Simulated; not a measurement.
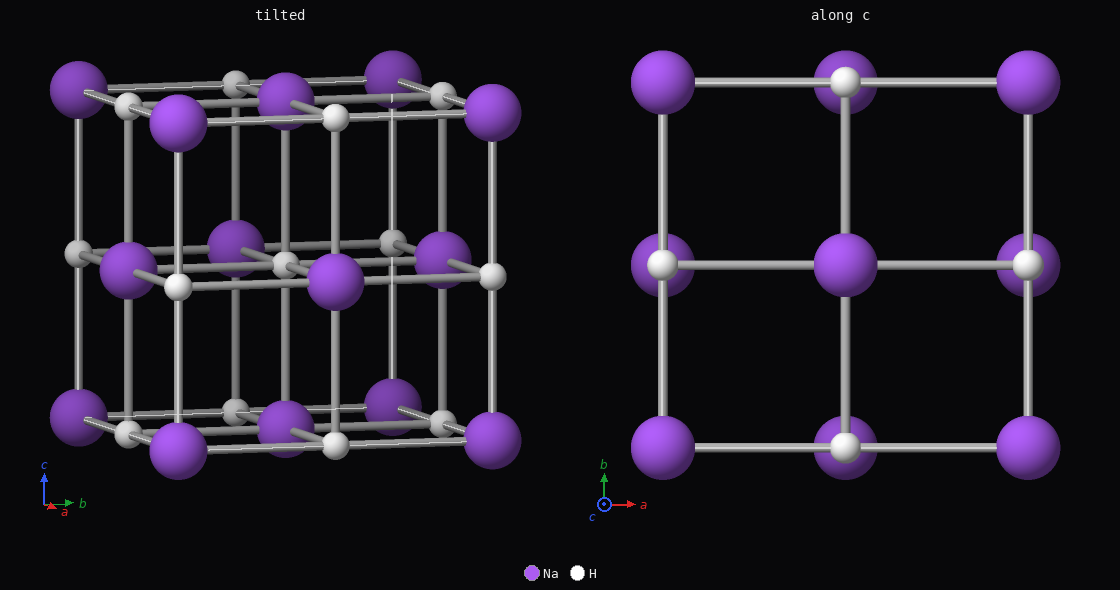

Crystal structure, ball-and-stick style, seen slightly off an axis and along the c axis. The edges of the conventional unit cell are marked. Cell: a = 4.83 Å, b = 4.83 Å, c = 4.83 Å, α = 90.00°, β = 90.00°, γ = 90.00°.

It goes back to a structure as deposited in the Crystallography Open Database. Earlier steps of the study may have refined or changed the cell and positions. It went into a calculation with the program.

Q: What is this?

A: It has the composition NaH. The lattice is face-centred cubic and the space group Fm-3m (No. 225). The arrangement is known as rock salt (NaCl type). It has 8 atoms to the cell (4 Na, 4 H). Each Na is bonded to six H in an octahedral arrangement at about 2.4 Å. The H atoms are each bonded to six Na in an octahedral arrangement at about 2.4 Å. The bonds build a three-dimensional framework.

Run with DFT PBE, scalar-relativistic, plane waves, PAW and these settings: 420 eV cutoff, k-points about 0.28 Å⁻¹ apart, Gaussian smearing of 0.02 eV, no spin polarisation.

Q: What does the calculation say: metal or gapped?

A: An insulator at this level, with a gap of 3.76 eV, indirect.

Q: How are the electrons shared out in a Bader analysis?

A: Na +0.80 e; H -0.80 e.

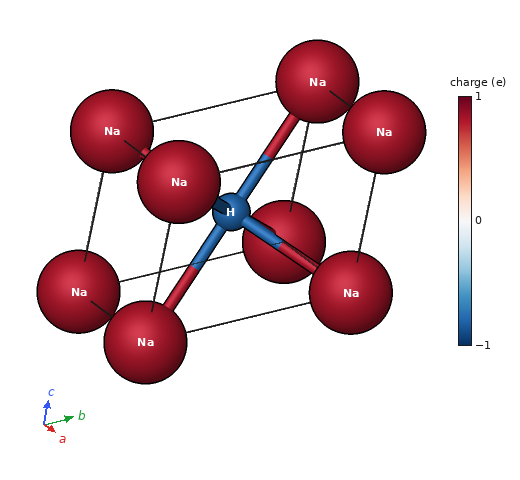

The atoms coloured by those charges. The run's cell of 2 atoms is drawn, so axes and origin can differ from the first picture.

Q: Can this geometry be taken as optimised?

A: Yes. All forces vanish to within 0.01 eV/Å. The pressure is 0.0 GPa, close to zero.

Timing: the PBE single point behind this (2 atoms in its input) needed 11 s on one thread of Intel Xeon Platinum 8488C (Sapphire Rapids). Launch command: `dft run input.yaml --threads 1 --pin off --max-ram 2560MiB --backend cpu --events-out ev --progress --plain --runs-dir out`. The host was shared, so the time is rough. The program was a development build.
